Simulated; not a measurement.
**ZnS: density, localisation and related maps**

The calculation's input:

```
crystal:
  lattice:
    - [3.8109987816, 0.0, 0.0]
    - [-1.9054993908, 3.3004217586, 0.0]
    - [0.0, 0.0, 6.234]
  atoms:
    - { symbol: Zn, position: [0.3333333333, 0.6666666667, 0.0] }
    - { symbol: Zn, position: [0.6666666667, 0.3333333333, 0.5] }
    - { symbol: S, position: [0.3333333333, 0.6666666667, 0.385] }
    - { symbol: S, position: [0.6666666667, 0.3333333333, 0.885] }
basis:
  ecutwfc: 420
kpoints:
  mp_grid: { grid: [12, 12, 6] }
hamiltonian:
  xc: pbe
  dispersion: d3bj
scf:
  occupations: { method: gaussian, width: 0.02 }
output:
  forces: true
  stress: true
  eigenvalues: true
  write_density: true
  write_potential: true
  elf: true
  volumetric_format: npy
relax:
  adjacent_minimum: "off"
  f_tol: 0.005
  max_steps: 80
  cell: { stress_tol: 0.05 }
```

Run with:

```sh
dft run input.yaml --threads 4 --pin off --max-ram 10240MiB --backend cpu --events-out ev --progress --plain --runs-dir out
```

Below, planes, directions and counts refer to the conventional cell (a = 3.79 Å, b = 3.79 Å, c = 6.24 Å, α = 90.00°, β = 90.00°, γ = 120.00°).

The fields are those of the run's last geometry, not of the input's.

Space group P6₃mc.

Method: DFT PBE+D3(BJ), scalar-relativistic, plane waves, PAW.

Core electrons are frozen (PAW), and the valence fields are smoothed inside the atomic spheres.

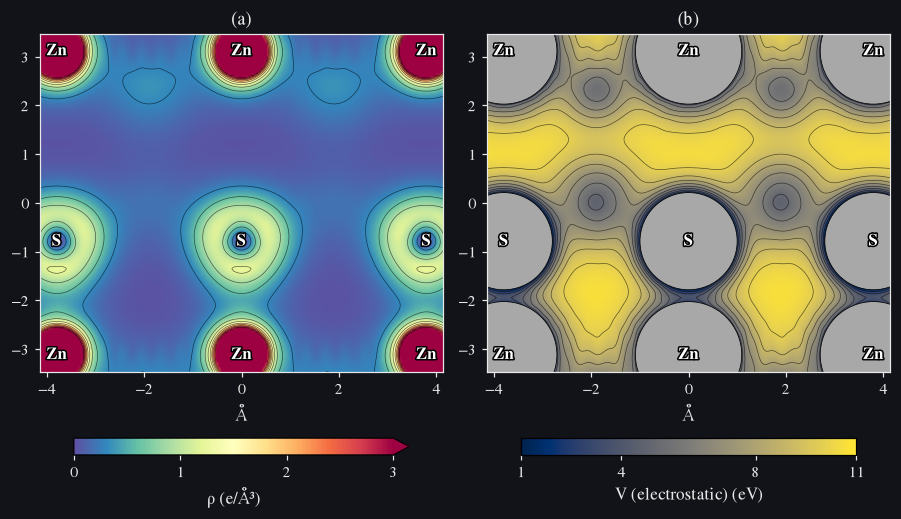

Figure 1. (a) valence pseudo-density; (b) electrostatic potential (local pseudopotential plus Hartree) felt by an electron on the (100) plane of the conventional cell. Grey discs cover the atomic cores in the potential map.

Describe what can be read from this map.

Answer.
- The section cuts through Zn and S sites.
- Zn–S (2.33 Å): the density is about 0.5 e/Å³ at the midpoint.
- Between the atoms the lowest density in this plane is 0.03 e/Å³.
- Outside the cores the potential energy rises away from the atoms and is highest about 2.1 Å from the nearest atoms; its zero is arbitrary.

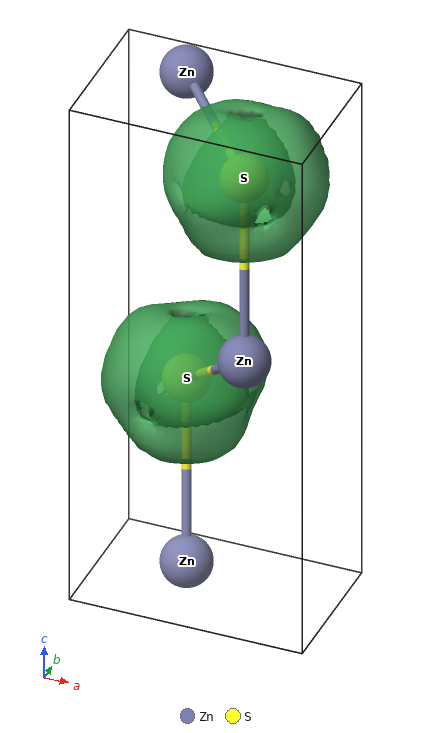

Figure 2. Isosurface of the electron localisation function at 0.8 (green), seen slightly off an axis. Only the valence region is drawn (cores and ρ < 0.01 e/Å³ removed). Sticks mark near contacts.

Identify the bonds, lone pairs and shells in this picture.

Answer. At this value the surface marks out two regions wrapped around S (the valence shell of each), counted in one cell of 4 atoms. Regions shared between cells count once. Along the contacts the grid gives the following. Zn–S (2.33 Å): the ELF peaks at about 0.90 in the valence shell of S, 0.8 Å from its nucleus, and is about 0.55 at the midpoint.

Metal or insulator at this level of theory?

Answer. It is gapped, with a Kohn–Sham gap of 2.2 eV at the computed k-points (the band edges may lie off the mesh, which would make the gap smaller).

Cost: a run of the PBE+D3(BJ) cell relaxation behind this (4 atoms in its input) needed 30 s (wall time) on 4 threads of Intel Xeon at 2.7 GHz, with a peak memory of 0.48 GiB. The host was shared, so the time is rough. The program was a development build.
